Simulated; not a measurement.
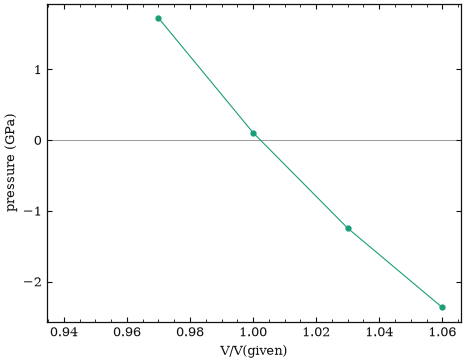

Plotted: pressure against V/V(given) for CuCl, space group F-43m (No. 216).

Cell as given: a = 3.833 Å, b = 3.833 Å, c = 3.833 Å, α = 60.00°, β = 60.00°, γ = 60.00°; 2 atoms.

Method: periodic Kohn-Sham DFT of a crystal at fixed atoms, scaled to the stated factor times the given cell; pressure positive in compression. Level: PBE.

| setting | value |
| --- | --- |
| method | frozen-core PAW |
| relativity | scalar |
| k mesh | 13×13×13 |
| occupations | Fermi–Dirac |
| smearing width | 0.05 eV |
| wave cutoff | 420 eV |
| PAW set | soft_2 |

V(given) is 19.90 Å³/atom.

The point at V/V(given) 0.941 is left out of the plot. What does the calculation give there?

| V/V(given) | pressure (GPa) |
| --- | --- |
| 0.941 | 3.638 |

Run times: 5 timed runs behind this (inputs of 2 atoms) took 6.6 to 24 s of wall time each (median 6.7 s), on one thread (processor not recorded). The program was a development build.
